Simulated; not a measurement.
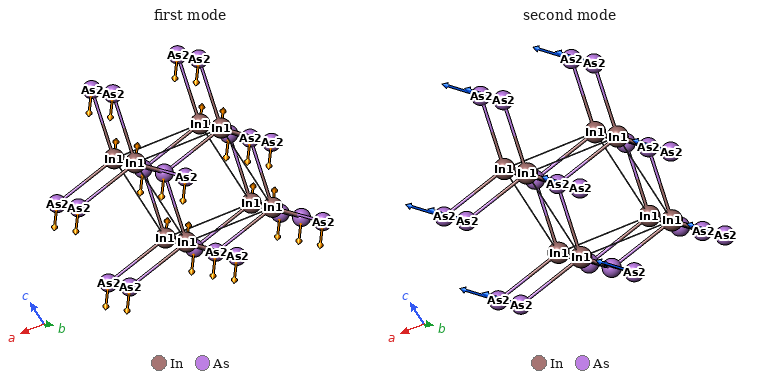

The system is InAs (F-43m, No. 216; 2 atoms in the cell); the picture shows the reference structure; its two panels give the patterns of the first and the second mode as arrows. The energy is mapped over two normal modes frozen in (zone-centre modes of the 2-atom cell of this scan). First axis: amplitude of mode 5 (199 cm⁻¹), largest displacement. Second axis: amplitude of mode 6 (199 cm⁻¹), largest displacement. Nothing is relaxed (the cell and all other modes fixed). The grid has 9 × 9 points; 15 points were computed and 66 follow by symmetry. Points are written as (first, second). Energies: meV per cell, counted from the lowest grid point. The calculation used DFT PBE, scalar-relativistic, plane waves, PAW. Settings: cutoff 420 eV, k-mesh 12×12×12, gaussian smearing 0.15 eV, no spin polarisation.

Its coordinates:

```yaml
crystal:
  lattice:
    - [0.00000, 3.09338, 3.09338]
    - [3.09338, 0.00000, 3.09338]
    - [3.09338, 3.09338, 0.00000]
  atoms:
    - { symbol: In, position: [0.00000, 0.00000, 0.00000] }
    - { symbol: As, position: [0.75000, 0.75000, 0.75000] }
```

Range: amplitude of mode 5 (199 cm⁻¹), largest displacement from −0.082 to 0.082 Å; amplitude of mode 6 (199 cm⁻¹), largest displacement from −0.082 to 0.082 Å.

Question: What landscape does the calculation give?

Answer: The lowest grid point is at (0.000 Å, 0.000 Å). No other kind of well shows on this grid. The highest grid point, (−0.082 Å, −0.082 Å), lies 123 meV above the lowest.

| second ↓, first → | −0.082 | −0.061 | −0.041 | −0.021 | 0.000 | 0.021 | 0.041 | 0.061 | 0.082 |
| --- | --- | --- | --- | --- | --- | --- | --- | --- | --- |
| 0.082 | 123 | 96 | 76 | 64 | 61 | 64 | 76 | 96 | 123 |
| 0.061 | 96 | 69 | 50 | 38 | 34 | 38 | 50 | 69 | 96 |
| 0.041 | 76 | 50 | 31 | 19 | 15 | 19 | 31 | 50 | 76 |
| 0.021 | 64 | 38 | 19 | 8 | 4 | 8 | 19 | 38 | 64 |
| 0.000 | 61 | 34 | 15 | 4 | 0 | 4 | 15 | 34 | 61 |
| −0.021 | 64 | 38 | 19 | 8 | 4 | 8 | 19 | 38 | 64 |
| −0.041 | 76 | 50 | 31 | 19 | 15 | 19 | 31 | 50 | 76 |
| −0.061 | 96 | 69 | 50 | 38 | 34 | 38 | 50 | 69 | 96 |
| −0.082 | 123 | 96 | 76 | 64 | 61 | 64 | 76 | 96 | 123 |

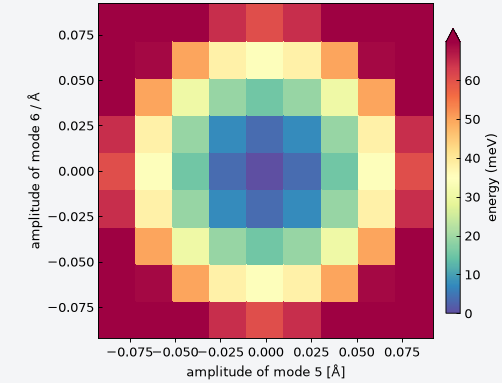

In the figure: one coloured cell a grid point, one colour for all values above the top of the scale.

Each point was launched as `dft run input.yaml --threads 1 --pin off --max-ram 2048MiB --backend cpu --events-out ev --progress --plain --runs-dir out`. The whole map (15 points run) took 7.4 min on 1 thread of Intel(R) Xeon(R) Platinum 8488C (Sapphire Rapids), with other jobs on the host.
